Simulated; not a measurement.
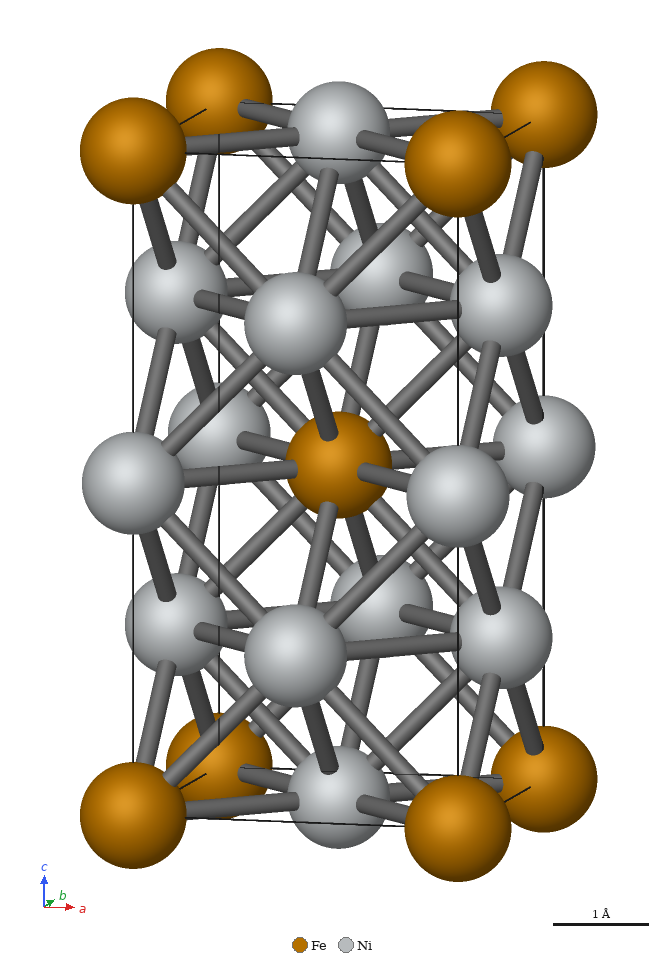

The image is a ball-and-stick drawing of a crystal, viewed slightly off an axis. One conventional unit cell is framed, with atoms on its boundary repeated. Cell: a = 3.54 Å, b = 3.54 Å, c = 7.09 Å, α = 90.00°, β = 90.00°, γ = 90.00°.

The model was built from a structure listed in the Materials Project. Earlier steps of the study may have refined or changed the cell and positions. An electronic-structure calculation with the program was run on it.

Question: State composition, symmetry and coordination.

Answer: Its composition is FeNi3. It takes space group I4/mmm (No. 139) on a body-centred tetragonal lattice. Atoms per cell: 8 (2 Fe, 6 Ni). Each Fe atom is coordinated by twelve Ni in a cuboctahedral arrangement at about 2.5 Å. Each Ni has eight Ni and four Fe in a cuboctahedral arrangement (about 2.5 Å to Ni, 2.5 Å to Fe). The bonds build a three-dimensional framework.

Theory: DFT PBE, scalar-relativistic, plane waves, PAW. Numerical settings: plane waves up to 420 eV, k-points about 0.14 Å⁻¹ apart, Gaussian smearing of 0.1 eV, collinear spins.

Question: Which atoms carry magnetic moments in this run, and how do they order?

Answer: The state reached is ferromagnetic. Sizes: Fe 2.8 μB and Ni 0.6 to 0.7 μB; net moment 4.6 μB in the run's cell of 4 atoms.

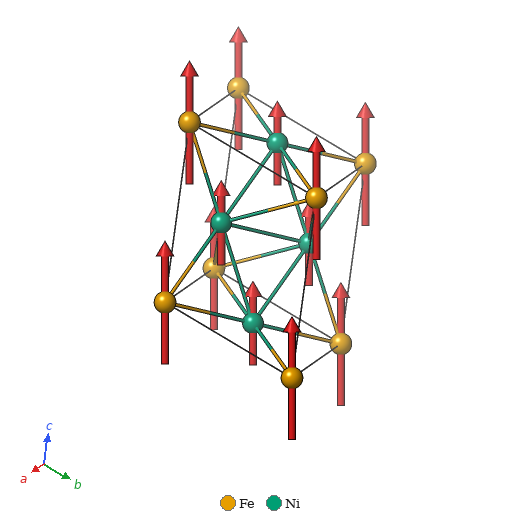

Site moments above 0.25 μB as arrows, small induced ones on non-metal atoms left out (red along the largest or up, blue against, purple across). The run's cell of 4 atoms is drawn in a reduced setting, so axes and origin can differ from the first picture.

Question: Classify it as metallic or gapped, with the value.

Answer: No gap: in this calculation bands cross the Fermi level.

Question: What are the atomic charges by Bader's partition?

Answer: Fe +0.40 e; Ni -0.13 e.

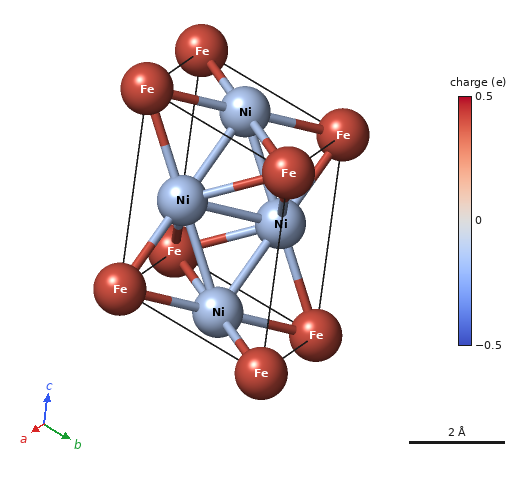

The atoms coloured by those charges. The run's cell of 4 atoms is drawn in a reduced setting, so axes and origin can differ from the first picture.

Question: Do the forces and the stress vanish for this geometry?

Answer: Yes. All forces vanish to within 0.01 eV/Å. The pressure is 0.0 GPa, close to zero.

The run behind this (4 atoms in its input, 2 SCF iterations) needed 35 s of wall time on 4 threads of Intel Xeon 6975P-C (Granite Rapids), with a peak memory of 1.6 GiB. Launch command: `dft run input.yaml --threads 4 --pin off --max-ram 8192MiB --backend cpu --events-out ev --progress --plain --runs-dir out`. The host was shared, and the program was a development build.
